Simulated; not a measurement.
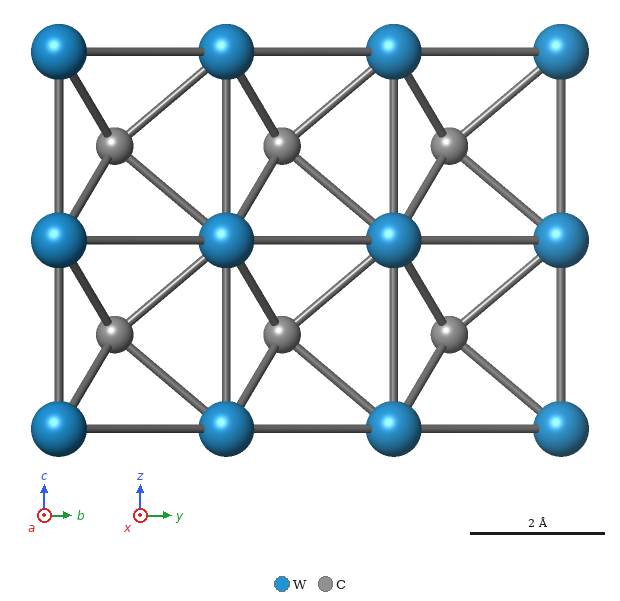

A scan of a crystal of WC (P-6m2): the ratio of the cell's length along z to its lengths across, counted as 1 for the reference, is changed at fixed volume (a c/a path), with the atoms kept at their fractional coordinates. x, y and z are the Cartesian axes of the input. The picture shows the reference cell. Style: ball-and-stick. Shown: the cell of the calculation, repeated 2 × 3 × 2 with one cell outlined, along the a axis.

These are results of an electronic-structure code, DFT PBEsol, scalar-relativistic, plane waves, PAW, not measurements. Settings: plane-wave cutoff 420 eV; k-point mesh 24 × 24 × 24; occupations gaussian; smearing width 0.15 eV; no spin polarisation. Energies (free energies at the smearing named) are counted from the relaxed crystal.

```
CELL_PARAMETERS angstrom
2.89841 0.00000 0.00000
-1.44921 2.51010 0.00000
0.00000 0.00000 2.82761
ATOMIC_POSITIONS crystal
W 0.00000 0.00000 0.00000
C 0.66667 0.33333 0.50000
```

Q: Give the energy at each point (the relative ratio: 0.80, 0.85, 0.92, 0.96, 1.00, 1.05, 1.10, 1.20, 1.30).

A:
| axial ratio over its reference value | E − E(ref) (meV/atom) |
| --- | --- |
| 0.80 | 816 |
| 0.85 | 430 |
| 0.92 | 111 |
| 0.96 | 26 |
| 1.00 | 0 |
| 1.05 | 38 |
| 1.10 | 140 |
| 1.20 | 486 |
| 1.30 | 943 |

The lowest computed point lies at the relative ratio 1.00 (0 meV/atom). The end points stand at 816 meV/atom (0.80) and 943 meV/atom (1.30). The distortion keeps the space group P-6m2. At the relative ratio 1.30 the cell of the drawing goes a 2.898 → 2.656 Å, b 2.898 → 2.656 Å, c 2.828 → 3.368 Å.

Timing: 9 of the runs behind this (PBEsol single point; inputs of 2 atoms) took 14 to 24 s of wall time each (median 16 s), on one thread of Arm Neoverse V2. Launch command: `dft run input.yaml --threads 1 --pin off --max-ram 2560MiB --backend cpu --events-out ev --progress --plain --runs-dir out`. The hosts were shared, and the program was a development build.
